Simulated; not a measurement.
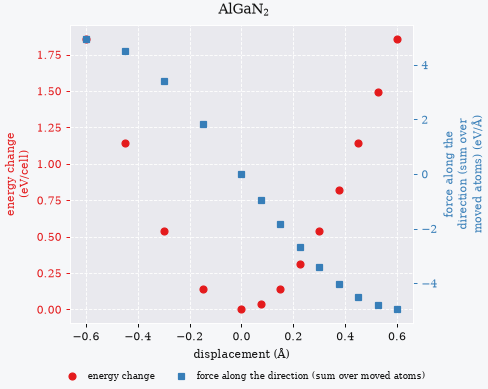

The picture above shows the energy change and force along the direction (sum over moved atoms) against displacement for AlGaN₂, space group P-4m2 (No. 115).

Starting cell:
```
CELL_PARAMETERS angstrom
3.14088 0.00000 0.00000
0.00000 3.14088 0.00000
0.00000 0.00000 4.42384
ATOMIC_POSITIONS crystal
Al 0.50000 0.50000 0.50000
Ga 0.00000 0.00000 0.00000
N 0.50000 0.00000 0.73826
N 0.00000 0.50000 0.26174
```

Calculation: one atom of a crystal moved along a line, all else fixed, by plane-wave density functional theory with PAW datasets, free energies less that of the undisturbed cell; scalar-relativistic. Level: LDA, no spin polarisation.

- wave cutoff: 420 eV
- k mesh: 8×8×6
- occupations: Gaussian
- smearing width: 0.05 eV
- k shift: (0, 0, 0) (mesh steps)
- start: as given
- moved atom: 2
- direction: (0.7071, 0.7071, 0) (Cartesian unit vector)

The points at displacement −0.45, −0.15, 0.3 and 0.6 follow from computed ones by symmetry.

> Is the starting structure at a minimum along this coordinate?

Yes: the energy rises on both sides of the starting structure, which is therefore a minimum along this path.

> Read off the course of the force along the direction (sum over moved atoms).

It falls from 4.96 eV/Å at displacement −0.600 Å to −4.96 eV/Å at 0.600 Å, and changes sign near 0.00 Å.

Limits of the calculation: reference crystal is not relaxed.

Cost: 9 of the runs behind this (LDA single point; inputs of 4 atoms) took 8.8 to 15 s of wall time each (median 11 s), on 1 to 2 threads of Intel Xeon at 2.5 GHz (Skylake/Cascade Lake). Launch command of the longest: `dft run input.yaml --threads 1 --pin off --max-ram 2560MiB --backend cpu --events-out ev --progress --plain --runs-dir out`. The hosts were shared, so the times are rough. The program was a development build.
